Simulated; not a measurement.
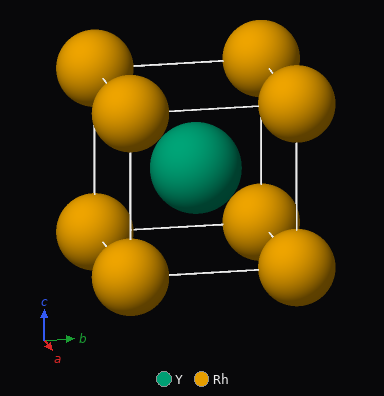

We look at a spheres-only model of the crystal slightly off an axis. Lines trace the edges of the conventional unit cell.

The cell is given by a = 3.407 Å, b = 3.407 Å, c = 3.407 Å, α = 90.00°, β = 90.00°, γ = 90.00°.

Question: Formula?

Answer: YRh. The cell holds 1 Y, 1 Rh, counting shared atoms by their share.

Question: Give the space group.

Answer: Pm-3m (No. 221), with Y on 1b and Rh on 1a.

Question: Identify the structure type.

Answer: Caesium chloride (CsCl, B2) type.

The initial geometry was a structure as deposited in the Crystallography Open Database. Earlier steps of the study, as a rule a relaxation of our own, may have changed the cell and positions, so they can lie some per cent off the listed ones. It went into a calculation with the program.

Cost: the run behind this (2 atoms in its input) took 6.3 s (wall time) on one thread of Arm Neoverse V1, with a peak memory of 0.38 GiB. The host was shared, so the time is rough. The program was a development build.
